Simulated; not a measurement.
System: Ti₂O, space group P-3m1 (No. 164).

Structure:
```
CELL_PARAMETERS angstrom
2.97900 0.00000 0.00000
-1.48950 2.57989 0.00000
0.00000 0.00000 4.80502
ATOMIC_POSITIONS crystal
Ti 0.66667 0.33333 0.26616
Ti 0.33333 0.66667 0.73384
O 0.00000 0.00000 0.00000
```

Method: homogeneous strain of a crystal along one Voigt pattern with engineering shear, fractional coordinates fixed, by plane-wave density functional theory with PAW datasets, free energies less that of the undisturbed cell; scalar-relativistic. Level: PBE, no spin polarisation.

```csv
setting,value
wave cutoff,420 eV
k mesh,18×18×10
occupations,Gaussian
smearing width,0.15 eV
k shift,"(0, 0, 0) (mesh steps)"
start,relaxed
strain pattern,"(0, 0, 1, 0, 0, 0) (xx yy zz yz xz xy with engineering shear)"
```

Describe the result: the energy change and tensile stress summed over the strain pattern against strain. The strain takes the values −0.1500, −0.0750, 0.0000, 0.0375, 0.1125.

The energy rises on both sides of the starting structure, which is therefore the lowest of these points. The energy change is 396 meV/atom at strain −0.1500 and 136 meV/atom at 0.1125; the lowest computed point is at strain 0.0000 (0 meV/atom), and no other minimum shows. The tensile stress summed over the strain pattern rises from −77 GPa at strain −0.1500 to 28 GPa at 0.1125, and changes sign near 0.000.

```csv
strain,energy change (meV/atom),tensile stress summed over the strain pattern (GPa)
-0.1500,396,-77
-0.0750,88,-32
0.0000,0,0
0.0375,17,12
0.1125,136,28
```

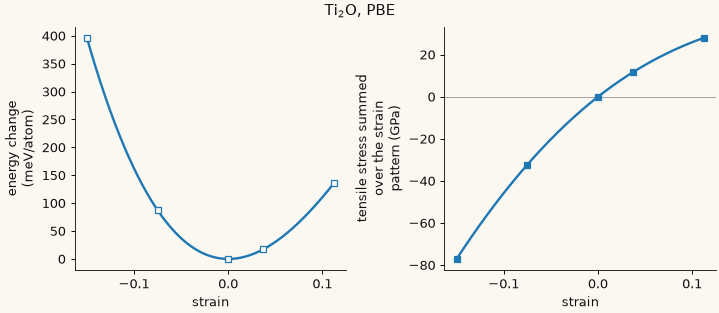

Caveats: no spin polarisation, a magnetic state may lie lower.

Cost: 5 of the runs behind this (PBE single point; inputs of 3 atoms) took 8 to 11 s of wall time each (median 9.3 s), on one thread (processor not recorded). The program was a development build.
